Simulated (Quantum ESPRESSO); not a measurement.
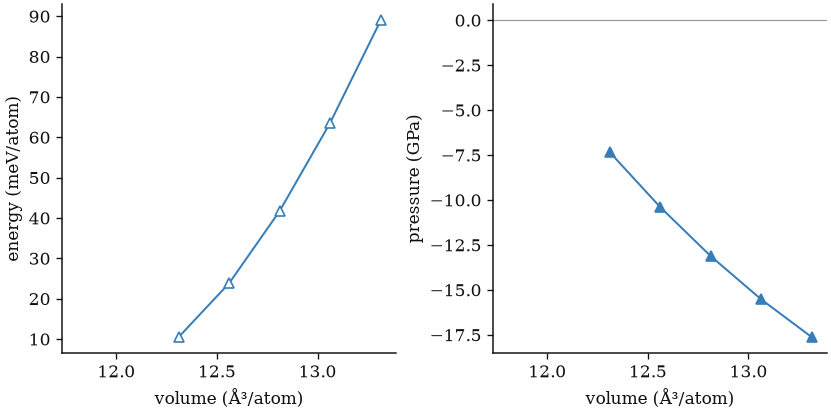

The picture above shows the energy and pressure against volume for Cu₃Pd, space group Pm-3m (No. 221).

Cell as given: a = 3.690 Å, b = 3.690 Å, c = 3.690 Å, α = 90.00°, β = 90.00°, γ = 90.00°; 4 atoms.

Calculation (Quantum ESPRESSO 7.5): plane-wave DFT, no spin polarisation; energies at scaled volumes of the given cell, shape and fractions fixed, counted from the fit's minimum, third-order Birch-Murnaghan fit. Level: LDA.

k mesh 7×7×7; occupations Fermi–Dirac; smearing width 0.05 eV; potentials GBRV 1.5 LDA; wave cutoff 761.9 eV; density cutoff 6095 eV.

The points at volume 11.81 Å³/atom and 12.06 Å³/atom are left out of the plot. What values does the calculation give there?

```tsv
volume (Å³/atom)	energy (meV/atom)	pressure (GPa)
11.81	0.05	0.11
12.06	2.38	-3.82
```

Caveats: the fit and the printed pressures may not fully agree, or the minimum may lie near the end of the range.

The LDA equation of state behind this (4 atoms in its input) needed 4.7 min on 2 MPI ranks of AMD EPYC (Zen 3). Launch command: `OMP_NUM_THREADS=1 mpirun -n 2 pw.x -nk 2 -in pw.in > pw.out`. The host was shared with other jobs.
